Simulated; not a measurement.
## Geometry relaxation, with input and output: BN (part 2 of 2)

BN (slab, 36 atoms in the cell); DFT PBE+D3(BJ), scalar-relativistic, plane waves, PAW, no spin polarisation; cutoff 420 eV, 3×3×1 k-mesh, Gaussian smearing of 0.05 eV. The structure derives from an entry of the Crystallography Open Database. The input holds or restrains some coordinates. It belongs to a series of runs on one base structure; here: clean slab, lower planes held.

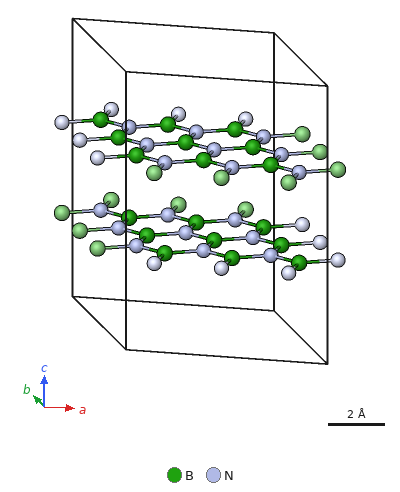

The geometry at step 2 of the log (ball-and-stick view of the cell of the calculation, with the vacuum cut short, seen slightly off an axis; neighbours outside the cell are drawn fainter).

The program's output, continued
```
--- Forces (eV/Å), atoms counted from 1 ---
  atom   1  B     -0.00000000    -0.00000000     0.02367217
  atom   2  B     -0.00000000    -0.00000000     0.02367217
  atom   3  B     -0.00000000    -0.00000000     0.02367217
  atom   4  B     -0.00000000    -0.00000000     0.02367217
  atom   5  B     -0.00000000    -0.00000000     0.02367217
  atom   6  B     -0.00000000    -0.00000000     0.02367217
  atom   7  B     -0.00000000     0.00000000     0.02367217
  atom   8  B     -0.00000000    -0.00000000     0.02367217
  atom   9  B     -0.00000000     0.00000000     0.02367217
  atom  10  N      0.00000000     0.00000000    -0.01834121
  atom  11  N      0.00000000     0.00000000    -0.01834121
  atom  12  N      0.00000000     0.00000000    -0.01834121
  atom  13  N      0.00000000     0.00000000    -0.01834121
  atom  14  N      0.00000000     0.00000000    -0.01834121
  atom  15  N      0.00000000    -0.00000000    -0.01834121
  atom  16  N      0.00000000    -0.00000000    -0.01834121
  atom  17  N      0.00000000     0.00000000    -0.01834121
  atom  18  N      0.00000000     0.00000000    -0.01834121
  atom  19  B      0.00000000     0.00000000     0.01114993
  atom  20  B      0.00000000     0.00000000     0.01114993
  atom  21  B      0.00000000     0.00000000     0.01114993
  atom  22  B      0.00000000     0.00000000     0.01114993
  atom  23  B      0.00000000     0.00000000     0.01114993
  atom  24  B      0.00000000     0.00000000     0.01114993
  atom  25  B      0.00000000     0.00000000     0.01114993
  atom  26  B      0.00000000     0.00000000     0.01114993
  atom  27  B      0.00000000     0.00000000     0.01114993
  atom  28  N     -0.00000000    -0.00000000    -0.01661466
  atom  29  N     -0.00000000     0.00000000    -0.01661466
  atom  30  N      0.00000000    -0.00000000    -0.01661466
  atom  31  N     -0.00000000    -0.00000000    -0.01661466
  atom  32  N      0.00000000     0.00000000    -0.01661466
  atom  33  N     -0.00000000    -0.00000000    -0.01661466
  atom  34  N     -0.00000000    -0.00000000    -0.01661466
  atom  35  N      0.00000000    -0.00000000    -0.01661466
  atom  36  N     -0.00000000    -0.00000000    -0.01661466
  max |Σ_I F_I| component: 1.20e-3 eV/Å
--- Band table (eV) ---
  k-point 0: bands = ["-19.9105", "-19.7804", "-17.9539", "-17.9539", "-17.9539", "-17.9539", "-17.9539", "-17.9539", "-17.8609", "-17.8609", "-17.8609", "-17.8609", "-17.8609", "-17.8609", "-16.1955", "-16.1955", "-16.1846", "-16.1846", "-10.1253", "-10.1253", "-10.0537", "-10.0537", "-9.3610", "-9.3610", "-9.3501", "-9.3501", "-9.0820", "-9.0820", "-9.0820", "-9.0820", "-9.0820", "-9.0820", "-9.0459", "-9.0459", "-9.0459", "-9.0459", "-9.0459", "-9.0459", "-7.9055", "-6.9373", "-5.7876", "-5.7876", "-5.7876", "-5.7876", "-5.7876", "-5.7876", "-5.7592", "-5.7592", "-5.7592", "-5.7592", "-5.7592", "-5.7592", "-5.1740", "-5.1740", "-5.1740", "-5.1740", "-5.1740", "-5.1740", "-4.3835", "-4.3835", "-4.3835", "-4.3835", "-4.3835", "-4.3835", "-3.5422", "-3.5422", "-3.5236", "-3.5236", "-2.2247", "-2.2247", "-2.2137", "-2.2137", "2.5008", "2.5008", "2.5118", "2.5118", "2.5913", "3.1088", "3.8717", "4.7014", "4.7014", "4.7014", "4.7014", "4.7014", "4.7014", "5.0553", "5.0553", "5.0553", "5.0553", "5.0553", "5.0553", "5.1545", "5.2165", "5.8747", "5.8747", "5.8747", "5.8747", "5.8747", "5.8747", "6.7755", "6.7755", "6.7755", "6.7755", "6.7755", "6.7755", "7.1698", "7.3065", "7.3065"]
  k-point 1: bands = ["-19.6725", "-19.5460", "-18.9837", "-18.8686", "-18.3393", "-18.3393", "-18.2365", "-18.2365", "-17.2730", "-17.2730", "-17.2007", "-17.2007", "-16.9660", "-16.9152", "-16.5401", "-16.5401", "-16.5002", "-16.5002", "-10.8186", "-10.7838", "-10.3519", "-10.3519", "-10.3146", "-10.3146", "-10.0049", "-10.0049", "-9.9691", "-9.9691", "-8.3173", "-8.3173", "-8.2858", "-8.2858", "-7.9751", "-7.9751", "-7.9513", "-7.9513", "-7.5815", "-6.7418", "-6.7418", "-6.7245", "-6.7102", "-6.7102", "-6.6897", "-6.6289", "-6.5747", "-6.2778", "-6.2481", "-5.9732", "-5.9732", "-5.9452", "-5.9452", "-5.7248", "-5.7240", "-5.7240", "-4.9206", "-4.8950", "-4.8864", "-4.8864", "-4.4985", "-4.4820", "-4.1609", "-4.1609", "-3.9828", "-3.9615", "-3.6581", "-3.4890", "-3.4890", "-3.0990", "-2.9669", "-2.9669", "-2.5354", "-2.5354", "2.6642", "2.7292", "2.7292", "2.9986", "3.0368", "3.0368", "3.2673", "3.4888", "3.5769", "3.5769", "4.0084", "4.0084", "4.1383", "4.2686", "4.5643", "5.2546", "5.2546", "5.3010", "5.3010", "5.4160", "5.5343", "5.5664", "5.7509", "5.7509", "6.2280", "6.5458", "6.5651", "6.5651", "6.6355", "6.6355", "7.2681", "7.2681", "7.3085", "7.3850", "7.5985", "7.6756"]
  k-point 2: bands = ["-19.2083", "-19.2083", "-19.2083", "-19.0893", "-19.0893", "-19.0893", "-17.3987", "-17.3987", "-17.3987", "-17.3189", "-17.3189", "-17.3189", "-16.6702", "-16.6702", "-16.6702", "-16.6389", "-16.6389", "-16.6389", "-10.9467", "-10.9467", "-10.9467", "-10.9137", "-10.9137", "-10.9137", "-9.2532", "-9.2532", "-9.2532", "-9.2410", "-9.2410", "-9.2410", "-7.4554", "-7.4554", "-7.4554", "-7.4285", "-7.4285", "-7.4285", "-7.0091", "-7.0091", "-7.0091", "-6.9764", "-6.9764", "-6.9764", "-6.9480", "-6.9480", "-6.9480", "-6.0562", "-6.0562", "-6.0562", "-5.8820", "-5.8820", "-5.8820", "-5.8580", "-5.8580", "-5.8580", "-4.8457", "-4.8457", "-4.8457", "-4.8231", "-4.8231", "-4.8231", "-4.3611", "-4.3611", "-4.3611", "-3.6513", "-3.6513", "-3.6513", "-3.1629", "-3.1629", "-3.1629", "-2.7264", "-2.7264", "-2.7264", "2.3730", "2.3730", "2.3730", "2.9235", "2.9235", "2.9235", "3.7780", "3.7780", "3.7780", "4.1849", "4.1849", "4.1849", "4.2240", "4.2240", "4.2240", "4.4047", "4.4047", "4.4047", "5.0478", "5.0478", "5.0478", "6.1256", "6.1256", "6.1256", "6.2543", "6.2543", "6.2543", "7.1245", "7.1245", "7.1245", "7.6015", "7.6015", "7.6015", "7.8064", "7.8064", "7.8064"]
--- Relaxed structure (2 steps of the walk, 2 accepted, 0 SCFs on fresh bases) ---
  F+E_penalty+E_count = -9767.31097143 eV   max|allowed force component| = 1.661e-2 eV/Å
  atoms:
    - { symbol: B, position: [0.2222222222222222, 0.11111111111111112, 0.41432691670000005] }
    - { symbol: B, position: [0.22222222222222224, 0.4444444444444444, 0.41432691670000005] }
    - { symbol: B, position: [0.2222222222222223, 0.7777777777777778, 0.41432691670000005] }
    - { symbol: B, position: [0.5555555555555555, 0.11111111111111112, 0.41432691670000005] }
    - { symbol: B, position: [0.5555555555555556, 0.4444444444444445, 0.41432691670000005] }
    - { symbol: B, position: [0.5555555555555556, 0.7777777777777778, 0.41432691670000005] }
    - { symbol: B, position: [0.8888888888888888, 0.11111111111111112, 0.41432691670000005] }
    - { symbol: B, position: [0.8888888888888887, 0.4444444444444444, 0.41432691670000005] }
    - { symbol: B, position: [0.8888888888888888, 0.7777777777777777, 0.41432691670000005] }
    - { symbol: N, position: [0.11111111111111113, 0.2222222222222222, 0.41432691670000005] }
    - { symbol: N, position: [0.11111111111111119, 0.5555555555555556, 0.41432691670000005] }
    - { symbol: N, position: [0.11111111111111116, 0.8888888888888887, 0.41432691670000005] }
    - { symbol: N, position: [0.44444444444444436, 0.2222222222222222, 0.41432691670000005] }
    - { symbol: N, position: [0.4444444444444444, 0.5555555555555556, 0.41432691670000005] }
    - { symbol: N, position: [0.4444444444444444, 0.8888888888888887, 0.41432691670000005] }
    - { symbol: N, position: [0.7777777777777777, 0.2222222222222222, 0.41432691670000005] }
    - { symbol: N, position: [0.7777777777777779, 0.5555555555555556, 0.41432691670000005] }
    - { symbol: N, position: [0.7777777777777778, 0.8888888888888887, 0.41432691670000005] }
    - { symbol: B, position: [0.11111111111111113, 0.2222222222222222, 0.589156630514588] }
    - { symbol: B, position: [0.11111111111111119, 0.5555555555555556, 0.589156630514588] }
    - { symbol: B, position: [0.11111111111111116, 0.8888888888888887, 0.589156630514588] }
    - { symbol: B, position: [0.44444444444444436, 0.2222222222222222, 0.589156630514588] }
    - { symbol: B, position: [0.4444444444444444, 0.5555555555555556, 0.589156630514588] }
    - { symbol: B, position: [0.4444444444444444, 0.8888888888888887, 0.589156630514588] }
    - { symbol: B, position: [0.7777777777777777, 0.2222222222222222, 0.589156630514588] }
    - { symbol: B, position: [0.7777777777777779, 0.5555555555555556, 0.589156630514588] }
    - { symbol: B, position: [0.7777777777777778, 0.8888888888888887, 0.589156630514588] }
    - { symbol: N, position: [0.2222222222222222, 0.11111111111111112, 0.5892818247358363] }
    - { symbol: N, position: [0.22222222222222224, 0.4444444444444444, 0.5892818247358363] }
    - { symbol: N, position: [0.2222222222222223, 0.7777777777777778, 0.5892818247358363] }
    - { symbol: N, position: [0.5555555555555555, 0.11111111111111112, 0.5892818247358363] }
    - { symbol: N, position: [0.5555555555555556, 0.4444444444444445, 0.5892818247358363] }
    - { symbol: N, position: [0.5555555555555556, 0.7777777777777778, 0.5892818247358363] }
    - { symbol: N, position: [0.8888888888888888, 0.11111111111111112, 0.5892818247358363] }
    - { symbol: N, position: [0.8888888888888887, 0.4444444444444444, 0.5892818247358363] }
    - { symbol: N, position: [0.8888888888888888, 0.7777777777777777, 0.5892818247358363] }
```

Trajectory as extended XYZ (Å, eV, eV/Å), 2 frames, from step=1 to step=2
```
36
Lattice="7.5193 0.0000 0.0000 -3.7597 6.5119 0.0000 0.0000 0.0000 19.3084" Properties=species:S:1:pos:R:3:forces:R:3 step=1 energy=-9767.30858
B     1.2532    0.7235    8.0000    0.0000   0.0000   0.0173
B     0.0000    2.8942    8.0000    0.0000   0.0000   0.0173
B    -1.2532    5.0648    8.0000    0.0000   0.0000   0.0173
B     3.7597    0.7235    8.0000    0.0000   0.0000   0.0173
B     2.5064    2.8942    8.0000    0.0000   0.0000   0.0173
B     1.2532    5.0648    8.0000    0.0000   0.0000   0.0173
B     6.2661    0.7235    8.0000    0.0000   0.0000   0.0173
B     5.0129    2.8942    8.0000    0.0000   0.0000   0.0173
B     3.7597    5.0648    8.0000    0.0000   0.0000   0.0173
N     0.0000    1.4471    8.0000    0.0000   0.0000  -0.0310
N    -1.2532    3.6177    8.0000    0.0000   0.0000  -0.0310
N    -2.5064    5.7884    8.0000    0.0000   0.0000  -0.0310
N     2.5064    1.4471    8.0000    0.0000   0.0000  -0.0310
N     1.2532    3.6177    8.0000    0.0000   0.0000  -0.0310
N     0.0000    5.7884    8.0000    0.0000   0.0000  -0.0310
N     5.0129    1.4471    8.0000    0.0000   0.0000  -0.0310
N     3.7597    3.6177    8.0000    0.0000   0.0000  -0.0310
N     2.5064    5.7884    8.0000    0.0000   0.0000  -0.0310
B     0.0000    1.4471   11.3084    0.0000   0.0000  -0.0172
B    -1.2532    3.6177   11.3084    0.0000   0.0000  -0.0172
B    -2.5064    5.7884   11.3084    0.0000   0.0000  -0.0172
B     2.5064    1.4471   11.3084    0.0000   0.0000  -0.0172
B     1.2532    3.6177   11.3084    0.0000   0.0000  -0.0172
B     0.0000    5.7884   11.3084    0.0000   0.0000  -0.0172
B     5.0129    1.4471   11.3084    0.0000   0.0000  -0.0172
B     3.7597    3.6177   11.3084    0.0000   0.0000  -0.0172
B     2.5064    5.7884   11.3084    0.0000   0.0000  -0.0172
N     1.2532    0.7235   11.3084    0.0000   0.0000   0.0309
N     0.0000    2.8942   11.3084    0.0000   0.0000   0.0309
N    -1.2532    5.0648   11.3084    0.0000   0.0000   0.0309
N     3.7597    0.7235   11.3084    0.0000   0.0000   0.0309
N     2.5064    2.8942   11.3084    0.0000   0.0000   0.0309
N     1.2532    5.0648   11.3084    0.0000   0.0000   0.0309
N     6.2661    0.7235   11.3084    0.0000   0.0000   0.0309
N     5.0129    2.8942   11.3084    0.0000   0.0000   0.0309
N     3.7597    5.0648   11.3084    0.0000   0.0000   0.0309
36
Lattice="7.5193 0.0000 0.0000 -3.7597 6.5119 0.0000 0.0000 0.0000 19.3084" Properties=species:S:1:pos:R:3:forces:R:3 step=2 energy=-9767.31097
B     1.2532    0.7235    8.0000    0.0000   0.0000   0.0237
B     0.0000    2.8942    8.0000    0.0000   0.0000   0.0237
B    -1.2532    5.0648    8.0000    0.0000   0.0000   0.0237
B     3.7597    0.7235    8.0000    0.0000   0.0000   0.0237
B     2.5064    2.8942    8.0000    0.0000   0.0000   0.0237
B     1.2532    5.0648    8.0000    0.0000   0.0000   0.0237
B     6.2661    0.7235    8.0000    0.0000   0.0000   0.0237
B     5.0129    2.8942    8.0000    0.0000   0.0000   0.0237
B     3.7597    5.0648    8.0000    0.0000   0.0000   0.0237
N     0.0000    1.4471    8.0000    0.0000   0.0000  -0.0183
N    -1.2532    3.6177    8.0000    0.0000   0.0000  -0.0183
N    -2.5064    5.7884    8.0000    0.0000   0.0000  -0.0183
N     2.5064    1.4471    8.0000    0.0000   0.0000  -0.0183
N     1.2532    3.6177    8.0000    0.0000   0.0000  -0.0183
N     0.0000    5.7884    8.0000    0.0000   0.0000  -0.0183
N     5.0129    1.4471    8.0000    0.0000   0.0000  -0.0183
N     3.7597    3.6177    8.0000    0.0000   0.0000  -0.0183
N     2.5064    5.7884    8.0000    0.0000   0.0000  -0.0183
B     0.0000    1.4471   11.3757    0.0000   0.0000   0.0112
B    -1.2532    3.6177   11.3757    0.0000   0.0000   0.0112
B    -2.5064    5.7884   11.3757    0.0000   0.0000   0.0112
B     2.5064    1.4471   11.3757    0.0000   0.0000   0.0112
B     1.2532    3.6177   11.3757    0.0000   0.0000   0.0112
B     0.0000    5.7884   11.3757    0.0000   0.0000   0.0112
B     5.0129    1.4471   11.3757    0.0000   0.0000   0.0112
B     3.7597    3.6177   11.3757    0.0000   0.0000   0.0112
B     2.5064    5.7884   11.3757    0.0000   0.0000   0.0112
N     1.2532    0.7235   11.3781    0.0000   0.0000  -0.0166
N     0.0000    2.8942   11.3781    0.0000   0.0000  -0.0166
N    -1.2532    5.0648   11.3781    0.0000   0.0000  -0.0166
N     3.7597    0.7235   11.3781    0.0000   0.0000  -0.0166
N     2.5064    2.8942   11.3781    0.0000   0.0000  -0.0166
N     1.2532    5.0648   11.3781    0.0000   0.0000  -0.0166
N     6.2661    0.7235   11.3781    0.0000   0.0000  -0.0166
N     5.0129    2.8942   11.3781    0.0000   0.0000  -0.0166
N     3.7597    5.0648   11.3781    0.0000   0.0000  -0.0166
```

Results in brief

```tsv
quantity	value
outcome	converged under the restraints of the input
electrons treated	144
free energy	−9767.3110 eV
vacuum level above the Fermi level, top face	3.57 eV
vacuum level above the Fermi level, bottom face	3.55 eV
Fermi energy	0.079 eV
gap on the k-point mesh	4.59 eV
final volume	945.44 Å³
vacuum level above the Fermi level (upper face)	3.57 eV
largest force (length of the vector) at the end, held atoms and coordinates included	0.024 eV/Å
hardware	4 threads of AMD EPYC (Zen 5), 32 GiB of memory available, shared host
wall time	6.3 s (CPU time 24 s)
peak memory	1.6 GiB
```
